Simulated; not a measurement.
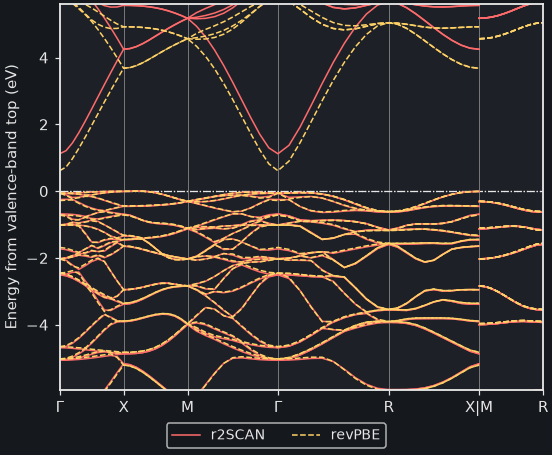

Band structures of SnO₂, space group Pa-3, 12 atoms in the cell (cubic a = 5.175 Å), by two methods on the same cell. Each is counted from its own valence-band top.

What changes from one method to the other?

r2SCAN gives a gap of 1.12 eV along the path and revPBE gives a gap of 0.61 eV along the path. Over the top 3 filled bands the two differ by 0.01 eV on average.

Settings. r2SCAN: built-in PAW, no spin polarisation, no spin-orbit coupling, 5×5×5 k mesh, 500 eV cutoff, Fermi-Dirac smearing of 0.05 eV. revPBE: built-in PAW, no spin polarisation, no spin-orbit coupling, 5×5×5 k mesh, 420 eV cutoff, Fermi-Dirac smearing of 0.05 eV.

Bands are joined in order of energy. The cell is at −9 GPa in r2SCAN and 2 GPa in revPBE. The PAW data sets were made with another functional. LDA, GGA and most meta-GGA functionals understate gaps. The usual form of SnO2 is rutile.

Wall time of the runs with 12 atoms in the input: revPBE band structure, 8.9 s on 4 threads of Arm Neoverse V2; r2SCAN band structure, 24 s on 4 threads of Arm Neoverse V1. This isn't a like-for-like benchmark. The hosts were shared, and the program was a development build.
